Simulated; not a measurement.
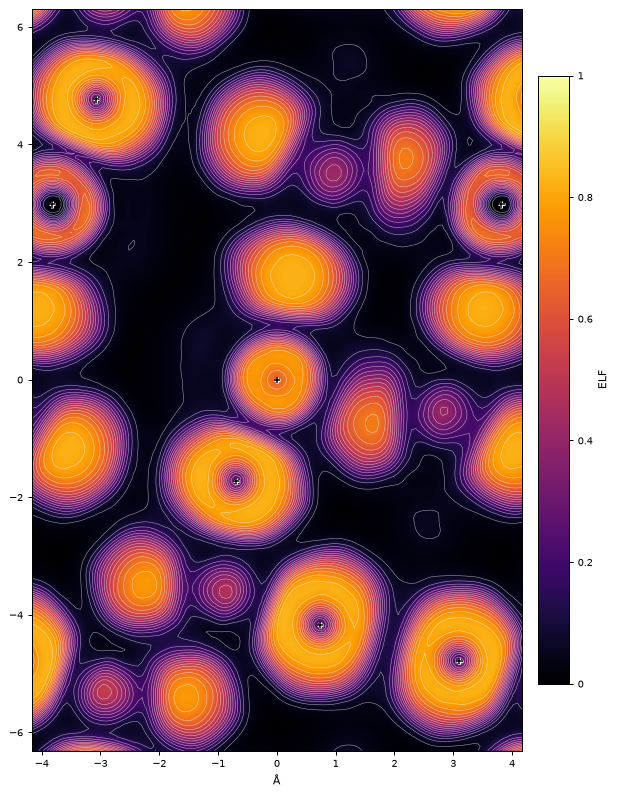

The ELF on a plane through atoms (crosses mark nuclei in the plane).

Method: DFT PBEsol, scalar-relativistic, plane waves, PAW.

Candidates:
A. Sn₇O₁₆ (cell charge −1, with a compensating background) (cell with a defect), a = 6.74 Å, b = 6.74 Å, c = 8.00 Å, α = 114.92°, β = 114.92°, γ = 90.00°. Spin-polarised.
B. Ti₉NbO₂₀ (cell charge +1, with a compensating background) (cell with a defect), a = 7.64 Å, b = 7.64 Å, c = 7.64 Å, α = 102.54°, β = 113.04°, γ = 113.04°. Computed without spin polarisation.
C. Ti₉VO₂₀ (cell charge +1, with a compensating background) (cell with a defect), a = 7.64 Å, b = 7.64 Å, c = 7.64 Å, α = 102.54°, β = 113.04°, γ = 113.04°. The program warned that a starting moment wasn't kept; spin-polarised, but the moments vanished.

Which candidate gave the map?

Candidate C: Ti₉VO₂₀ on the (011) plane of the calculation cell, which holds V, Ti and O. V–O (1.86 Å): the ELF peaks at about 0.80 in the valence shell of O, 0.6 Å from its nucleus, and is about 0.25 at the midpoint: no shared electron pair shows on this line. Ti–O (1.94 Å): the ELF peaks at about 0.85 in the valence shell of O, 0.6 Å from its nucleus, and is about 0.20 at the midpoint: no localised pair shows between them.

Cost: 3 timed runs behind this (PBEsol relaxation; inputs of 23 to 30 atoms) needed 14 s to 2.8 min of wall time each, on 8 threads of Arm Neoverse N1 or Arm Neoverse V1. Launch command: `dft run input.yaml --threads 8 --pin off --max-ram 16384MiB --backend cpu --events-out ev --progress --plain --runs-dir out`. The hosts were shared, and the program was a development build.
